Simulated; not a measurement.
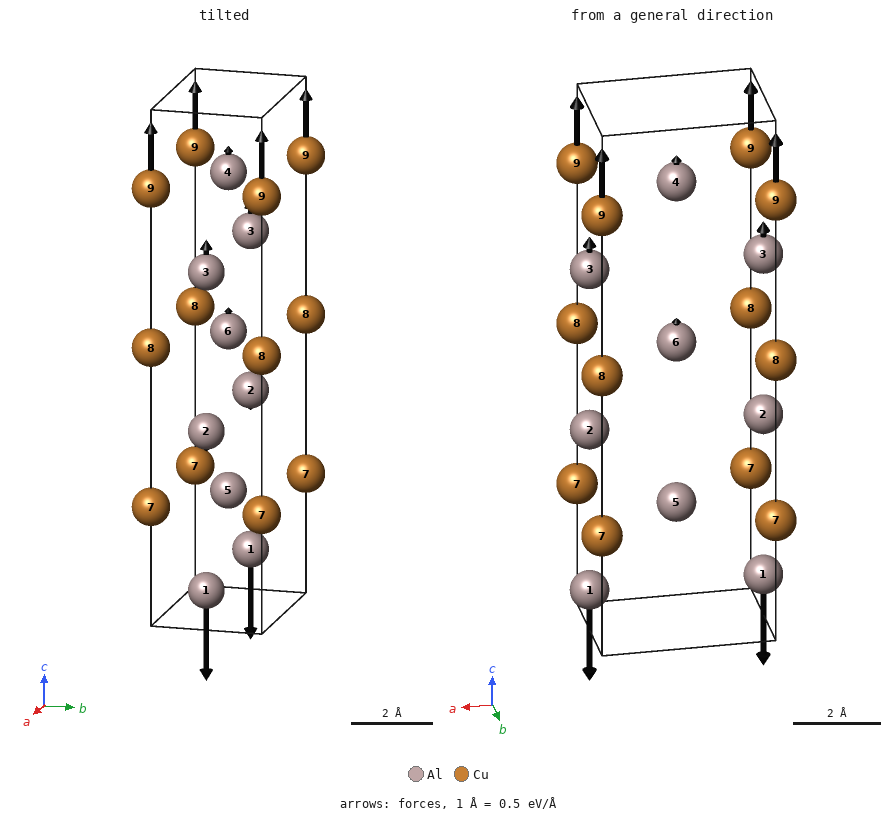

We look at a spheres-only model of the crystal slightly off an axis and from a general direction. One simulation cell is framed, with atoms on its boundary repeated. The arrows are the computed forces on the atoms.

System: Al2Cu. The numbers come from DFT r2SCAN, scalar-relativistic, plane waves, PAW, using plane waves up to 500 eV, the zone sampled with 11×16×4 points, Gaussian smearing of 0.15 eV, no spin polarisation.

> Is the structure at rest?

No. The atoms still feel forces of up to about 0.95 eV/Å, far above a usual threshold of 0.01 to 0.03 eV/Å.

> Which atom has the biggest force on it?

Al1, about 0.95 eV/Å.

Its origin is a structure listed in the Materials Project. The crystal was then opened or pressed together across a cut. A calculation with the program used it as input.

The r2SCAN single point behind this (9 atoms in its input) needed 3.6 min on 2 threads of Intel Xeon at 2.5 GHz (Skylake/Cascade Lake), with a peak memory of 1.4 GiB. The host was shared, and the program was a development build.
